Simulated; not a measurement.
System: SrTiO₃, space group I4/mcm (No. 140).

Structure:
```xyz
10
Lattice="-2.7777 2.7777 3.9464 2.7777 -2.7777 3.9464 2.7777 2.7777 -3.9464" Properties=species:S:1:pos:R:3 pbc="T T T"
Sr    0.0000    2.7777    1.9732
Sr    2.7777    0.0000    1.9732
Ti    0.0000    0.0000    0.0000
Ti    0.0000    0.0000    3.9464
O     0.0000    0.0000    1.9732
O     0.0000    0.0000    5.9197
O     1.2677    4.0454    0.0000
O     1.5100    1.2677    0.0000
O     1.5100   -1.2677    3.9464
O     1.2677    1.5100    3.9464
```

How it was computed, with an electronic-structure code: all atoms of one element of a crystal moved along a line, all else fixed, by plane-wave density functional theory with PAW datasets, free energies less that of the undisturbed cell; scalar-relativistic. Level: PBE, no spin polarisation.

```tsv
setting	value
wave cutoff	420 eV
k mesh	8×8×8
occupations	Gaussian
smearing width	0.05 eV
k shift	(0, 0, 0) (mesh steps)
start	relaxed
moved element	Ti
direction	(0.643, -0.7659, 0) (Cartesian unit vector)
```

Predict the energy change and force along the direction (sum over moved atoms) against displacement. The displacement takes the values −0.100, −0.050, 0.000, 0.075 Å.

The energy rises on both sides of the starting structure, which is therefore the lowest of these points. The energy change is 0.0170 eV/cell at displacement −0.100 Å and 0.0070 eV/cell at 0.075 Å; the lowest computed point is at displacement 0.000 Å (0.0000 eV/cell), and no other minimum shows. The force along the direction (sum over moved atoms) falls from 0.5412 eV/Å at displacement −0.100 Å to −0.2762 eV/Å at 0.075 Å, and changes sign near 0.000 Å.

```json
{"displacement (Å)": "-0.100", "energy change (eV/cell)": "0.0170", "force along the direction (sum over moved atoms) (eV/Å)": "0.5412"}
{"displacement (Å)": "-0.050", "energy change (eV/cell)": "0.0023", "force along the direction (sum over moved atoms) (eV/Å)": "0.1191"}
{"displacement (Å)": "0.000", "energy change (eV/cell)": "0.0000", "force along the direction (sum over moved atoms) (eV/Å)": "0.0000"}
{"displacement (Å)": "0.075", "energy change (eV/cell)": "0.0070", "force along the direction (sum over moved atoms) (eV/Å)": "-0.2762"}
```

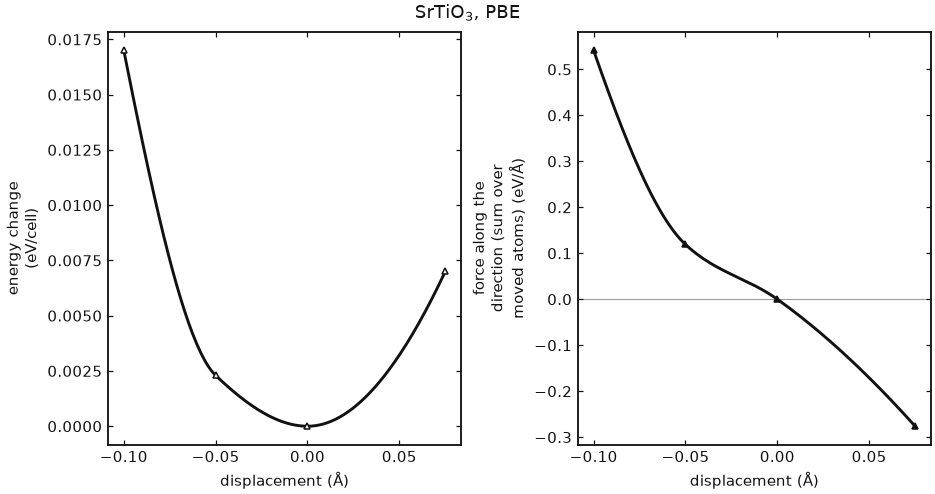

Cost: 4 of the runs behind this (PBE single point; inputs of 10 atoms) needed 23 to 85 s of wall time each, on 2 threads of Intel Xeon at 2.5 GHz (Skylake/Cascade Lake). Launch command: `dft run input.yaml --threads 2 --pin off --max-ram 5120MiB --backend cpu --events-out ev --progress --plain --runs-dir out`. The hosts were shared, and the program was a development build.
